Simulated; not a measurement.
## A series of single points on BN

System: BN (I-4m2, 2 atoms in the cell).
Method: DFT r2SCAN, scalar-relativistic, plane waves, PAW, no spin polarisation.

The 7 runs differ only in the geometry, by a strain of the cell at fixed fractional positions. Against run 4, the strain is εzz = η. The structure derives from a Materials Project entry.

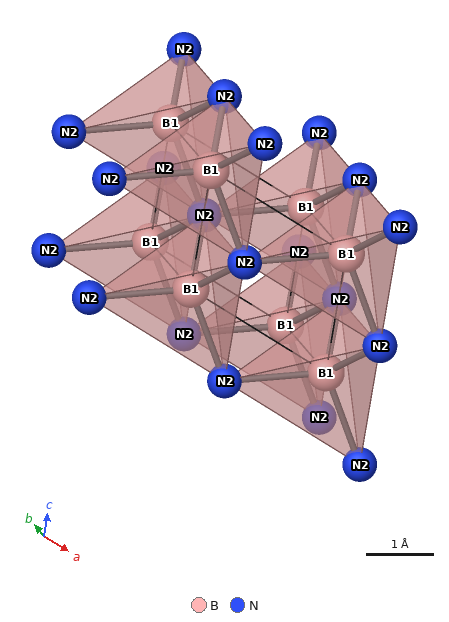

Figure 1. The structure of run 4 (polyhedral view of the reduced cell, seen slightly off an axis; polyhedra are completed across the faces of the cell; atoms are numbered from 1 in the order of the input). An atom can appear more than once, as a periodic image.

## Input of run 4
```yaml
crystal:
  lattice:
    - [0.0, 1.8048137558, 1.8318859621]
    - [1.8048137558, 0.0, 1.8318859621]
    - [1.8048137558, 1.8048137558, 0.0]
  atoms:
    - { symbol: B, position: [0.0, 0.0, 0.0] }
    - { symbol: "N", position: [0.75, 0.75, 0.75] }
basis:
  ecutwfc: 500
kpoints:
  mp_grid: { grid: [12, 12, 12] }
hamiltonian:
  xc: r2scan
scf:
  occupations: { method: gaussian, width: 0.05 }
output:
  forces: true
  stress: true
  eigenvalues: true
```

Command:
```bash
dft run input.yaml --threads 1 --pin off --max-ram 2560MiB --backend cpu --events-out ev --progress --plain --runs-dir out
```

Lattice vectors (Å) and fractional positions of run 4:
```
   0.000000    1.804814    1.831886
   1.804814    0.000000    1.831886
   1.804814    1.804814    0.000000
B   0.000000  0.000000  0.000000
N   0.750000  0.750000  0.750000
```

Run 3 differs from it as follows:
```diff
-    - [0.0, 1.8048137558, 1.8318859621]
-    - [1.8048137558, 0.0, 1.8318859621]
+    - [0.0, 1.8048137558, 1.7777415495]
+    - [1.8048137558, 0.0, 1.7777415495]
```

## Results, with one run withheld

| run | strain parameter η (%) | free energy per atom, from the lowest run given (meV) | pressure (GPa) | gap on the mesh (eV) |
| --- | --- | --- | --- | --- |
| 1 | −7.3892 | 53.62 | 27.08 | 3.95 |
| 2 | −5.9113 | 28.36 | 19.62 | 4.22 |
| 3 | −2.9557 | ? | ? | ? |
| 4 | 0.0000 | 0.00 | −5.65 | 4.85 |
| 5 | 1.4778 | 9.92 | −10.94 | 4.70 |
| 6 | 2.9557 | 26.19 | −15.87 | 4.55 |
| 7 | 4.4335 | 48.60 | −20.46 | 4.41 |

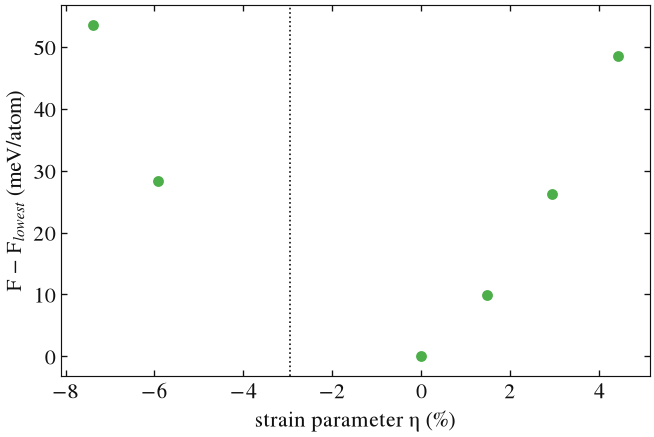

Figure 2. Free energy per atom of the runs given; the dotted line marks run 3.

What should run 3 give?

A cubic polynomial in the coordinate, fitted to the 6 runs given, misses them by at most 0.01 meV per atom. With x = η + 0.7389, it reads F = −2.5156 + 2.2713 x + 1.5323 x² − 0.011791 x³ (meV per atom). At run 3 it gives 0.11 meV per atom, and the run itself gives 0.11. The fit has its minimum at η = −1.4738 %. The gap on the mesh lies between 3.95 eV (run 1) and 4.85 eV (run 4); run 3 has 4.74 eV. These are gaps of this functional on this mesh, which can miss the band edges; they aren't the measured gap.

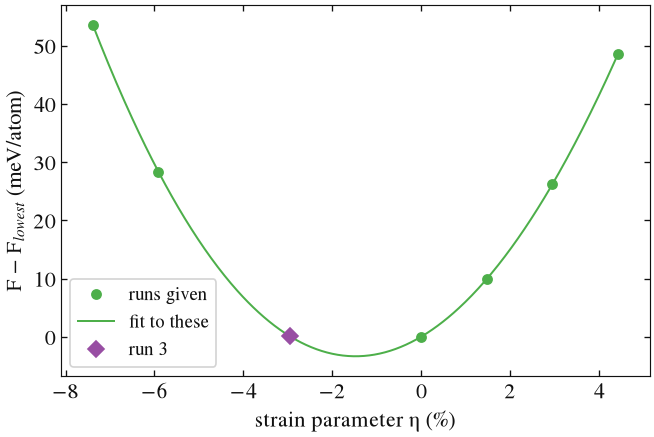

Figure 3. The fit and the withheld run.

## Output, shortened to warnings, some set-up lines, iterations and results (run 3)
```
Basis set: ecut = 500 eV, 299 PW (Γ), exchange–correlation on 80×80×80 points (64 copies of the dense FFT grid, shifted against one another)
Symmetry: 8 space group operations
k-points: 163 of 1728 (time reversal used)
Initial density: superposition of atomic densities (neutral atoms: chi_scale 0, normalization atom), corrected by the library's trained network
[...]
SCF iter   1: F=—  HF=-543.905138 eV  |F-HF|=—  |Δ(HF+E_count)|=         —  Δρ=1.16e-2  dr2=1.16e-2  dr2_τ=3.42e-1  ethr=1.77e-3  ⟨swp⟩=4.6  Hψ=8642  notcnv=0
SCF iter   2: F=—  HF=-543.999453 eV  |F-HF|=—  |Δ(HF+E_count)|=   9.43e-2  Δρ=6.61e-3  dr2=1.90e-3  dr2_τ=2.09e-4  ethr=1.45e-4  ⟨swp⟩=2.0  Hψ=3912  notcnv=0
SCF iter   3: F=—  HF=-543.999688 eV  |F-HF|=—  |Δ(HF+E_count)|=   2.35e-4  Δρ=1.41e-3  dr2=8.38e-5  dr2_τ=2.77e-5  ethr=2.37e-5  ⟨swp⟩=2.0  Hψ=1758  notcnv=0
SCF iter   4: F=—  HF=-543.999700 eV  |F-HF|=—  |Δ(HF+E_count)|=   1.21e-5  Δρ=1.45e-4  dr2=1.13e-6  dr2_τ=1.37e-7  ethr=1.05e-6  ⟨swp⟩=2.0  Hψ=1839  notcnv=0
SCF iter   5: F=—  HF=-543.999701 eV  |F-HF|=—  |Δ(HF+E_count)|=   1.59e-7  Δρ=5.44e-5  dr2=2.81e-7  dr2_τ=1.30e-8  ethr=1.41e-8  ⟨swp⟩=2.5  Hψ=1932  notcnv=0
SCF iter   6: F=-543.999701 eV  HF=-543.999701 eV  |F-HF|=3.69e-10  |Δ(HF+E_count)|=   3.53e-9  Δρ=7.65e-6  dr2=3.69e-9  dr2_τ=2.01e-10  ethr=1.25e-9  ⟨swp⟩=5.0  Hψ=6520  …
SCF 1 converged in 6 iterations: F = -543.999701 eV  dr2 = 3.69e-9
SCF converged after 6 iterations
Free energy (F): -543.999701 eV
Harris-Foulkes:  -543.999701 eV  (|F-HF|=3.69e-10)
Internal energy: -543.999701 eV  (E = F + TS)
E sigma→0 (E₀):  -543.999701 eV
Fermi energy:    13.797705 eV
--- Per-component energies (eV) ---
  E_band       = 23.676842
  E_kinetic    = 187.092877
  E_local      = -173.289596  (includes V_loc(G=0)·N_el)
  E_nonlocal   = 56.027241
  E_hartree    = 49.131847
  E_xc         = -92.593137
  E_vxc        = -128.162057  (∫ρ·V_xc dr)
  E_paw        = -209.578943  (= ΣΔE_a)
  E_vpaw       = -23.266987  (= ΣTr[D̂ρ^β])
  E_aug_tail   = 0.000020  (compensation charges beyond the density's cutoff)
  E_vtau       = 7.012334  (kinetic-family band-sum trace: ∫τ·v_τ [+ j·A + Jᵃ·Aᵃ] dr)
  E_ewald      = -360.742003
  E_core_change = -0.048007  (= ΣΔE_core)
  E_smearing   = -0.000000  (= −TS)
  E_closure    = 0.000000  (closes the sum)
  Σ components = -543.999701   (vs F -543.999701, Δ=0.00e0)
--- Forces (eV/Å), atoms counted from 1 ---
  atom   1  B      0.00000000     0.00000000     0.00000000
  atom   2  N     -0.00000000     0.00000000    -0.00000000
  max |Σ_I F_I| component: 4.30e-16 eV/Å
--- Stress (GPa, compression-positive) ---
        2.883095      -0.000000      -0.000000
       -0.000000       2.883095      -0.000000
       -0.000000      -0.000000      12.602118
  P = ⅓ Tr σ = 6.1228 GPa (61.228 kbar)
```

Run times: 7 timed runs behind this (r2SCAN single point; inputs of 2 atoms) took 1.7 to 1.8 s of wall time each (median 1.8 s), on one thread of Intel Xeon 6975P-C (Granite Rapids). The hosts were shared, and the program was a development build.
